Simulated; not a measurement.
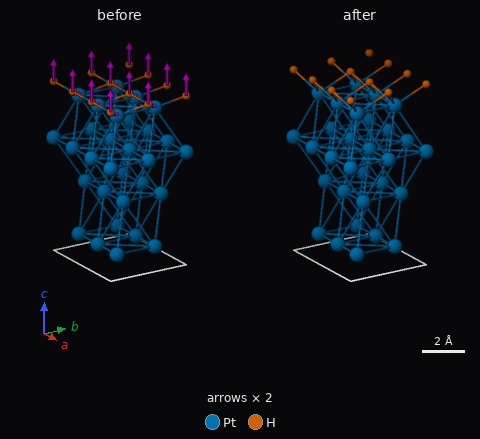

The structure of a slab of composition HPt4 (cut from the Fm-3m phase) before (left) and after (right) a constrained relaxation, at one scale. The purple arrows give the displacements, magnified 2 times.

The picture is a ball-and-stick view of the 3 × 2 repeat of the cell, outlined in the plane, without the vacuum, seen slightly off an axis.

Case: H put at a hollow Pt-Pt-Pt site. The slab is the (1 1 1) face of Pt with H on it. 2 atoms are held fixed.

Level of theory: DFT PBEsol, scalar-relativistic, plane waves, PAW.

Input
```yaml
crystal:
  lattice:
    - [2.7704872837, 0.0, 0.0]
    - [-1.3852436419, 2.3993123686, 0.0]
    - [0.0, 0.0, 25.7862801841]
  atoms:
    - { symbol: Pt, position: [0.6666666667, 0.3333333333, 0.329632655] }
    - { symbol: Pt, position: [0.3333333333, 0.6666666667, 0.4173573434] }
    - { symbol: Pt, position: [0.0, 0.0, 0.5040837654] }
    - { symbol: Pt, position: [0.6666666667, 0.3333333333, 0.5920075958] }
    - { symbol: H, position: [0.0, 0.0, 0.6106221457] }
basis:
  ecutwfc: 420
kpoints:
  mp_grid: { grid: [12, 12, 1] }
hamiltonian:
  xc: pbesol
scf:
  occupations: { method: gaussian, width: 0.1 }
output:
  forces: true
  eigenvalues: true
  write_density: true
  write_potential: true
  elf: true
  volumetric_format: npy
relax:
  adjacent_minimum: "off"
  f_tol: 0.03
  max_steps: 70
  constraints: [{ sites: [0, 1] }]
efield:
  axis: 3
  dipole_correction: true
  ramp_width: 0.04
```

Launched with:
```bash
dft run input.yaml --threads 2 --pin off --max-ram 5120MiB --backend cpu --events-out ev --progress --plain --runs-dir out
```

Q: Describe what moved and what it gained.

A: H5 moves most: 0.56 Å along the normal (+c). Largest moves by element: H 0.56 Å, Pt 0.11 Å. The cell stays as it was. Some distances before and after: Pt4–H5 1.670 → 1.850 Å, Pt3–Pt4 2.775 → 2.847 Å, Pt2–Pt3 2.750 → 2.772 Å. Bond angles that change, for instance: Pt4–H5–Pt4 112.1° → 96.9°. Over 4 geometry steps the energy falls by 0.508 eV per cell of the calculation. The largest force component left free by the constraints goes from 1.8 to 0.0024 eV/Å. The run took 34 s on 2 threads of Intel(R) Xeon(R) Platinum 8375C CPU @ 2.90GHz (Ice Lake) (shared host), peak memory 0.52 GiB.

Limits of the set-up: the periodic images lie only 2.8 Å apart, so the values are limited by the cell's size.
